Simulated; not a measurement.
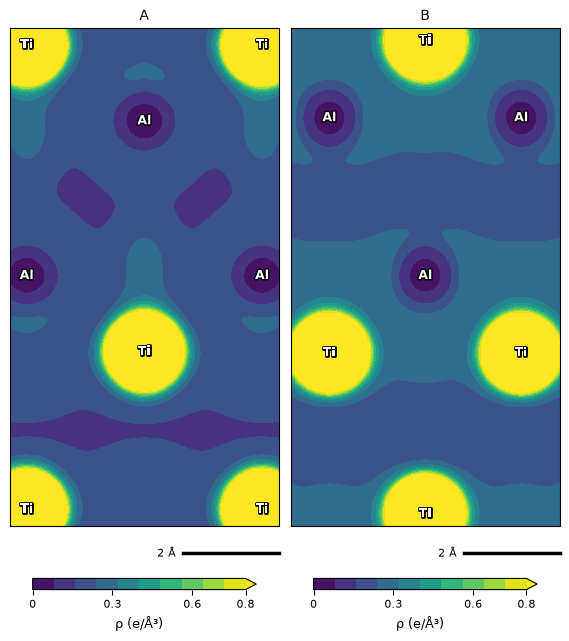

Ti$_{3}$Al. The valence charge density (pseudo) of two cells that differ in size and shape, on the (110) plane of each (indices in the axes of the calculation cell), at one length scale and on one colour scale: A has 16.8 Å³ an atom and B 14.3.

Space group P6₃/mmc; a point of a scan over the structure, not its minimum; computed without spin polarisation; PAW files of the earlier set (soft_1).

These are results of DFT LDA, scalar-relativistic, plane waves, PAW, not measurements.

The density is the valence pseudo-density of a PAW calculation; it isn't the true density close to the nuclei.

Question: What changes from the larger cell to the smaller?

Answer: From the larger cell to the smaller, one Ti–Al contact goes from 2.93 to 2.58 Å, and the density at its midpoint from 0.18 to 0.27 e/Å³, the ELF there from 0.35 to 0.30; the pressure goes from −8 to 15 GPa.

Time and hardware: two timed runs behind this (LDA single point; inputs of 8 atoms) needed 14 s of wall time each, on 4 threads of Arm Neoverse V2. The hosts were shared with other jobs. The program was a development build.
